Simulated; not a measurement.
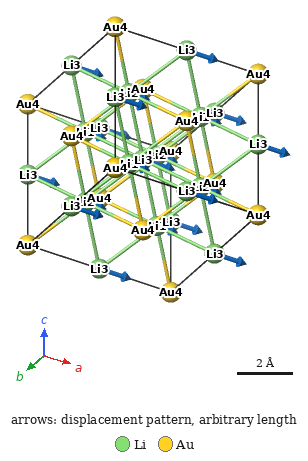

The lowest optical mode of solid Li3Au, space group Fm-3m (No. 225), at the zone centre. The blue arrows give the relative displacements of the atoms. Style: ball-and-stick. Shown: the conventional cell (4 times the calculation's cell), from a free direction. Lengths and directions refer to the drawn axes.

The calculation used DFT LDA, scalar-relativistic, plane waves, PAW. (plane-wave cutoff 420 eV; k-point mesh 12 × 12 × 12; occupations fermi dirac; smearing width 0.15 eV; no spin polarisation)

The frequencies depend somewhat on the k-mesh and the smearing.

### Is the structure stable against all modes at this point?

Yes: this softest mode has a real frequency, and so have all others here. That speaks for this wave vector alone: the rest of the zone isn't judged here. This is the T₁u mode (triply degenerate; one member of the set is drawn) at 186 cm⁻¹, the lowest optical level, infrared-active by symmetry. The Li (4b) and Li (8c) sublattices move against the Au sublattice, along a; the kinetic energy is shared as Li 91 %, Au 9 %. In this calculation the crystal has no gap, so free carriers would screen its infrared response.

Run time: a run of the LDA phonon calculation behind this took 58 s of wall time on one thread of Arm Neoverse V1, with a peak memory of 0.73 GiB. Launch command: `dft run input.yaml --threads 1 --pin off --max-ram 3072MiB --backend cpu --events-out ev --progress --plain --runs-dir out`. The host was shared, and the program was a development build.
